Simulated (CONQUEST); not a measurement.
Run report: Sr, density-of-states run

The run: density-of-states run of Sr (4 atoms in the cell). Method and program: Kohn-Sham DFT of a periodic cell, LDA, PseudoDojo NC LDA, no spin polarisation (CONQUEST 1.3).

The structure derives from an entry of the Crystallography Open Database. It belongs to a series of runs on one base structure; here: atoms moved at random by about 0.02 A.

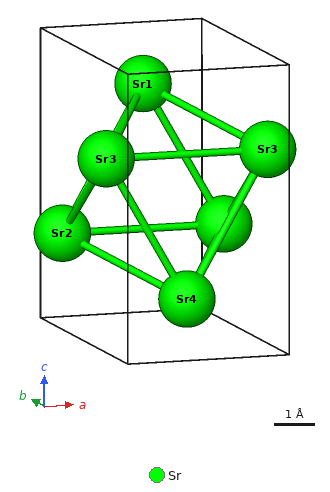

**Figure 1.** The structure (ball-and-stick view of the cell of the calculation, seen slightly off an axis; atoms are numbered from 1 in the order of the input).

The input
```
IO.Title Sr
IO.Coordinates coords.dat
IO.FractionalAtomicCoords T
IO.Iprint 2
IO.Iprint_init 1
General.NumberOfSpecies 1
General.PseudopotentialType hamann
AtomMove.TypeOfRun static
AtomMove.FullStress T
Grid.GridCutoff 120
DM.SolutionMethod diagon
Diag.MPMesh T
Diag.GammaCentred T
Diag.MPMeshX 5
Diag.MPMeshY 3
Diag.MPMeshZ 3
Diag.kT 0.00734986
minE.SCTolerance 1e-6
Diag.SmearingType 1
Diag.MPOrder 1
SC.MaxIters 100
IO.AtomChargeOutput T
IO.writeDOS T
IO.write_proj_DOS T
%block ChemicalSpeciesLabel
1 87.620 Sr
%endblock
```

Launched with:
```bash
Conquest, then PostProcessCQ with the Process lines added to Conquest_input
```

What the program printed
```
Simulation cell dimensions:     8.1447 a0 x    13.3226 a0 x    14.1071 a0

      Atomic coordinates (a0)
         Atom         X         Y         Z  Species
            1    4.0708    9.9868   11.7328        1
            2    8.1431    9.9868    4.6793        1
            3    0.0084    3.3308    9.4291        1
            4    4.0808    3.3308    2.3755        1

         Monkhorst-Pack mesh:   5 x   3 x   3 gamma-centred
        This calculation includes non-local pseudopotentials,
         with a maximum core radius of     10.09830799

    Job title: Sr
    Job to be run: static calculation

    Ground state search:
      Support functions represented with PAO basis
      1:1 PAO to SF mapping
      Non-spin-polarised electrons
      Solving for the K matrix using diagonalisation
      Using order  1 Methfessel-Paxton smearing

    Integration grid size:     48 x   72 x   72

    Integration grid spacing:  0.170 a0 x 0.185 a0 x 0.196 a0

    Number of species:  1
    --------------------------------------------------------
    |   #  mass (au)  Charge (e)  SF Rad (a0)  NSF  Label  |
    --------------------------------------------------------
    |   1     87.620      10.000       10.384   13  Sr     |
    --------------------------------------------------------
          SCF tolerance:                 0.00000100
          SCF iterations:               100

    LibXC version:  6. 2. 2
    Using the LDA functional Slater exchange
    Using the LDA functional Perdew & Wang

           radial cut-off to be used is taken to be max PAO cut-off radius for this species:   10.098308

           greatest ang. mom. for making density from PAOs:  2
    Minimum blocs/proc is     3888. Maximum blocs/proc is     3888
    set_atom_dens: In set_atomic_density, electrons :      40.000000000000
 matrix_size & matrix_size_padH =           52          52

    Screened ion int: energy:     -94.879782609360 Ha

    new_SC_potl: Starting.  Tolerance:  0.10000E-05

    PulayMixSC: Starting Pulay mixing, A_up =  0.500 A_dn =  0.500
    PulayMixSC: Spin non-polarised calculation.
          Harris-Foulkes Energy            :      -137.050814997722597 Ha
          GroundState Energy (kT --> 0)    :      -137.051253027291210 Ha
          Free Energy (E-TS)               :      -137.051472042075517 Ha
          DFT Total Energy                 :      -137.048912929686310 Ha
          Total number of electrons        :        40.000000000000938
    PulayMixSC: Pulay iteration     1 residual:              0.68502E-03
          Harris-Foulkes Energy            :      -137.049644522912445 Ha
          GroundState Energy (kT --> 0)    :      -137.050058428883062 Ha
          Free Energy (E-TS)               :      -137.050265381868371 Ha
          DFT Total Energy                 :      -137.049473587169416 Ha
          Total number of electrons        :        40.000139451375240
    PulayMixSC: Pulay iteration     2 residual:              0.29869E-03
          Harris-Foulkes Energy            :      -137.049577749300852 Ha
          GroundState Energy (kT --> 0)    :      -137.049977625331621 Ha
          Free Energy (E-TS)               :      -137.050177563347034 Ha
          DFT Total Energy                 :      -137.049557959035837 Ha
          Total number of electrons        :        40.000259727675598
    PulayMixSC: Pulay iteration     3 residual:              0.48857E-04
          Harris-Foulkes Energy            :      -137.049602878601490 Ha
          GroundState Energy (kT --> 0)    :      -137.050004415630241 Ha
          Free Energy (E-TS)               :      -137.050205184144630 Ha
          DFT Total Energy                 :      -137.049453225041162 Ha
          Total number of electrons        :        40.000276952186617
    PulayMixSC: Pulay iteration     4 residual:              0.46056E-04
          Harris-Foulkes Energy            :      -137.049571815827903 Ha
          GroundState Energy (kT --> 0)    :      -137.049973756238444 Ha
          Free Energy (E-TS)               :      -137.050174726443743 Ha
          DFT Total Energy                 :      -137.049571777700066 Ha
          Total number of electrons        :        40.000280417957356
    PulayMixSC: Pulay iteration     5 residual:              0.13938E-05
          Harris-Foulkes Energy            :      -137.049571677909711 Ha
          GroundState Energy (kT --> 0)    :      -137.049973607145830 Ha
          Free Energy (E-TS)               :      -137.050174571763876 Ha
          DFT Total Energy                 :      -137.049571677355686 Ha
          Total number of electrons        :        40.000280671058832
    PulayMixSC: Pulay iteration     6 residual:              0.41041E-06
    PulayMixSC: Reached SCF tolerance of  0.41041E-06 after      6 iterations
      | Number of electrons      =        40.000281
      |* band energy as 2Tr[K.H] =       -33.842595907341241 Ha
      |  screened ion-ion energy =       -94.879782609360333 Ha
      |  Ha correction           =         0.400996734052280 Ha
      |  XC correction           =        -8.728189032807029 Ha
      | GS Energy with kT -> 0   =      -137.049973607145830 Ha
      | Free Energy as E-TS      =      -137.050174571763876 Ha
      |* Harris-Foulkes energy   =      -137.049571677909711 Ha
      |* DFT total energy        =      -137.049571677355686 Ha
      |  estimated accuracy      =        -0.000000000554024 Ha
    get_E_and_F: Change in energy during last step of electronic optimisation:  0.13792E-06

    BIBLIOGRAPHY: Please consider citing the following references in the conquest.bib file

    CONQUEST:         Bowler2002pt, Miyazaki2004, Nakata2020
    Basis:            Bowler2019
    DM:               Bowler:2006xr
    Pseudopotentials: Hamann2013, Bowler2019
    XC references from LibXC:
      P. A. M. Dirac.,  Math. Proc. Cambridge Philos. Soc. 26, 376 (1930)
```

File coords.dat
```
    8.1447195971     0.0000000000     0.0000000000
    0.0000000000    13.3225691786     0.0000000000
    0.0000000000     0.0000000000    14.1070681564
4
  0.4998060000   0.7496180000   0.8316980000 1 T T T
  0.9998060000   0.7496180000   0.3316980000 1 T T T
  0.0010370000   0.2500110000   0.6683930000 1 T T T
  0.5010370000   0.2500110000   0.1683930000 1 T T T
```

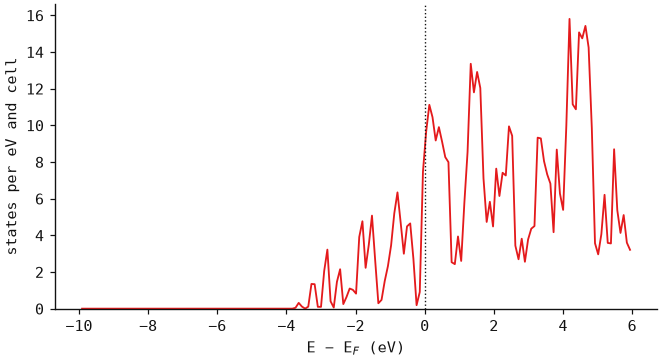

**Figure 2.** Density of states from the levels on the mesh of the run, whose fine structure reflects that mesh, with energies from the Fermi level of the run. At the top of the window the curve may fall because the computed bands end.

Summary

| quantity | value |
| --- | --- |
| outcome | converged |
| space group (tolerance 0.01 Å) | P2₁/m (11) |
| electrons treated | 40 |
| free energy | −3729.3252 eV |
| Fermi energy of the self-consistent step | −4.168 eV |
| gap on the k-point mesh | none (metallic) |
| hardware | 1 thread of Intel Xeon @ 2.50GHz (Skylake/Cascade Lake), 64 GiB of memory available, shared host |
| wall time | 33 s |
| peak memory | 1.1 GiB |

Notes

Points of doubt noted for this run: small atomic basis.
